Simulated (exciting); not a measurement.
## ScAs: 7 runs along one coordinate

System: ScAs (Fm-3m, 2 atoms in the cell).
Method: Kohn-Sham DFT of a periodic cell, PBE, all-electron LAPW+lo, shipped species files, no spin polarisation (exciting sodium).

The 7 runs differ only in the geometry, by an even scaling of the cell at fixed fractional positions. The structure derives from an entry of the Crystallography Open Database.

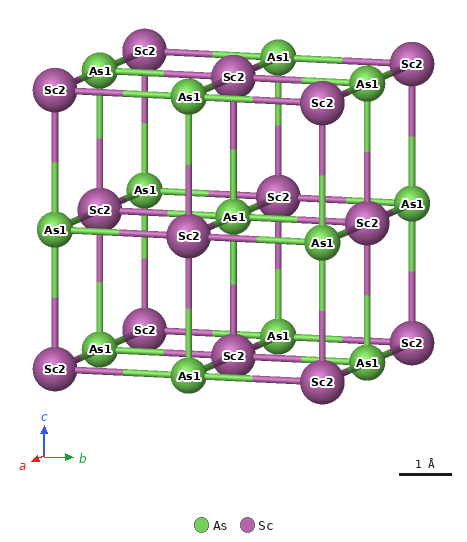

Figure 1. The structure of run 4 (ball-and-stick view of the cell 4 times as large as that of the calculation, set on its symmetry axes, seen slightly off an axis; atoms are numbered from 1 in the order of the input).

**Input of run 4**
```
<input>
  <title>ScAs</title>
  <structure speciespath="./" tshift="false">
    <crystal scale="1">
      <basevect>0.000000000000 5.162731772478 5.162731772478</basevect>
      <basevect>5.162731772478 0.000000000000 5.162731772478</basevect>
      <basevect>5.162731772478 5.162731772478 0.000000000000</basevect>
    </crystal>
    <species speciesfile="As.xml" rmt="2">
      <atom coord="0.500000000000 0.500000000000 0.500000000000"/>
    </species>
    <species speciesfile="Sc.xml" rmt="2">
      <atom coord="0.000000000000 0.000000000000 0.000000000000"/>
    </species>
  </structure>
  <groundstate do="fromscratch" ngridk="8 8 8" rgkmax="9" gmaxvr="14" lmaxapw="10" lmaxmat="10" lmaxvr="8" xctype="GGA_PBE" stype="Fermi Dirac" swidth="0.00183747" nempty="14" ValenceRelativity="iora*" epsengy="1e-05" epspot="1e-05" maxscl="60" tforce="true" outputlevel="normal"/>
  <properties>
    <chargedensityplot>
      <plot3d>
        <box grid="20 20 20">
          <origin coord="0 0 0"/>
          <point coord="1 0 0"/>
          <point coord="0 1 0"/>
          <point coord="0 0 1"/>
        </box>
      </plot3d>
    </chargedensityplot>
    <elfplot>
      <plot3d>
        <box grid="20 20 20">
          <origin coord="0 0 0"/>
          <point coord="1 0 0"/>
          <point coord="0 1 0"/>
          <point coord="0 0 1"/>
        </box>
      </plot3d>
    </elfplot>
    <exccplot>
      <plot3d>
        <box grid="20 20 20">
          <origin coord="0 0 0"/>
          <point coord="1 0 0"/>
          <point coord="0 1 0"/>
          <point coord="0 0 1"/>
        </box>
      </plot3d>
    </exccplot>
  </properties>
</input>
```

Command:
```bash
OMP_NUM_THREADS=1 exciting_smp
```

Lattice vectors (Å) and fractional positions of run 4:
```
   0.000000    2.732000    2.732000
   2.732000    0.000000    2.732000
   2.732000    2.732000    0.000000
As  0.500000  0.500000  0.500000
Sc  0.000000  0.000000  0.000000
```

Run 6 has the same physical settings and fractional positions; its lattice vectors (Å) are:
```
   0.000000    2.767951    2.767951
   2.767951    0.000000    2.767951
   2.767951    2.767951    0.000000
```

**Results, with one run withheld**

| run | volume per atom (Å³) | free energy per atom, from the lowest run given (meV) |
| --- | --- | --- |
| 1 | 19.168 | 30.58 |
| 2 | 19.576 | 15.00 |
| 3 | 19.983 | 5.16 |
| 4 | 20.391 | 0.21 |
| 5 | 20.799 | 0.00 |
| 6 | 21.207 | ? |
| 7 | 21.615 | 11.36 |

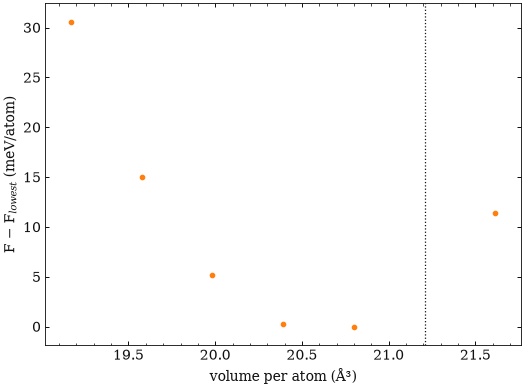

Figure 2. Free energy per atom of the runs given; the dotted line marks run 6.

Fit the runs given and predict run 6.

A cubic polynomial in V^(−2/3) (the Birch–Murnaghan form), fitted to the 6 runs given, misses them by at most 0.05 meV per atom. With x = V^(−2/3) − 0.13469 Å⁻², it reads F = 1.6027 + 2390.8 x + 7.0358e+05 x² + 7.0458e+05 x³ (meV per atom). At run 6 it gives 3.81 meV per atom, and the run itself gives 3.75. The fit has its minimum at 20.620 Å³ per atom, where V d²F/dV² gives 85.5 GPa: the bulk modulus at this level, since symmetry fixes the shape and the positions.

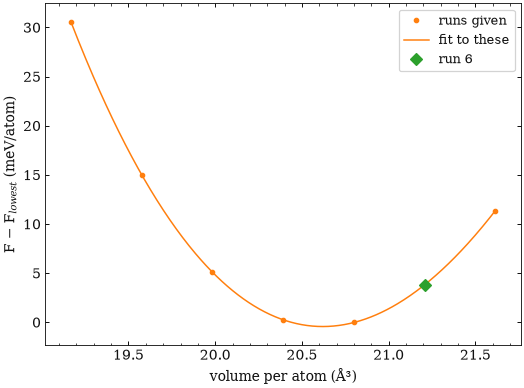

Figure 3. The fit and the withheld run.

**Some lines of the output (run 6)**
```
[...]
 Fermi energy                               :         0.26294879
 DOS at Fermi energy (states/Ha/cell)       :         8.32906974
 Absolute change in total energy   (target) :  0.127238E-04  ( 0.100000E-04)
 Total energy                               :     -3025.42788930
 DOS at Fermi energy (states/Ha/cell)       :         8.32906570
 Absolute change in total energy   (target) :  0.279084E-04  ( 0.100000E-04)
 Total energy                               :     -3025.42788423
 DOS at Fermi energy (states/Ha/cell)       :         8.32906753
 Absolute change in total energy   (target) :  0.506500E-05  ( 0.100000E-04)
 Total energy                               :     -3025.42788572
 DOS at Fermi energy (states/Ha/cell)       :         8.32906835
 Absolute change in total energy   (target) :  0.148682E-05  ( 0.100000E-04)
 Total energy                               :     -3025.42788555
 DOS at Fermi energy (states/Ha/cell)       :         8.32906859
```

Wall time of the runs with 2 atoms in the input: PBE equation of state (6 runs), 1.7 to 2.4 min each; PBE single point, 2.5 min. They ran on one thread of Arm Neoverse V1. Each time covers all that its run computed. The hosts were shared with other jobs.
